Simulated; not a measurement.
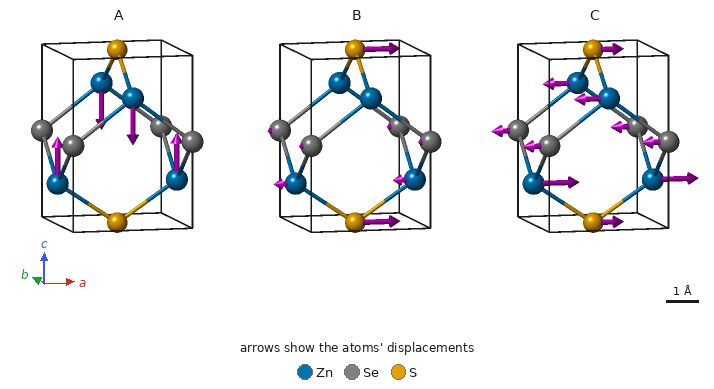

Three optical modes of solid Zn2SeS at the zone centre, in no order (one member of each degenerate set). The purple arrows give the relative displacements of the atoms. The picture is a ball-and-stick view of the cell of the calculation, seen slightly off an axis.

All numbers below come from DFT PBE, scalar-relativistic, plane waves, PAW. Set-up: plane-wave cutoff 420 eV; k-point mesh 8 × 8 × 6; occupations fixed; no spin polarisation.

Frequencies are those without the non-analytic (LO–TO) term.

Question: Rank the modes by frequency, softest first.

Answer: C (78 cm⁻¹), A (197 cm⁻¹), B (264 cm⁻¹). C, E: All motion is along a; it mainly bends the Se–Zn, S–Zn bonds; the kinetic energy is shared as Zn 76 %, Se 15 %, S 9 %. A, A₁: The Se and S atoms stay at rest; all motion is along c; atoms of one kind move against one another, with no net shift of their sublattice. B, E: All motion is along a; it stretches the shortest S–Zn bonds (2.38 Å); the kinetic energy is shared as S 77 %, Zn 21 %, Se 2 %.

The PBE phonon run behind this took 15 min (wall time) on one thread of AMD EPYC 7R43 (Zen 3), with a peak memory of 2.1 GiB. Command: `dft run input.yaml --threads 1 --pin off --max-ram 2560MiB --backend cpu --events-out ev --progress --plain --runs-dir out`. The host was shared with other jobs. The program was a development build.
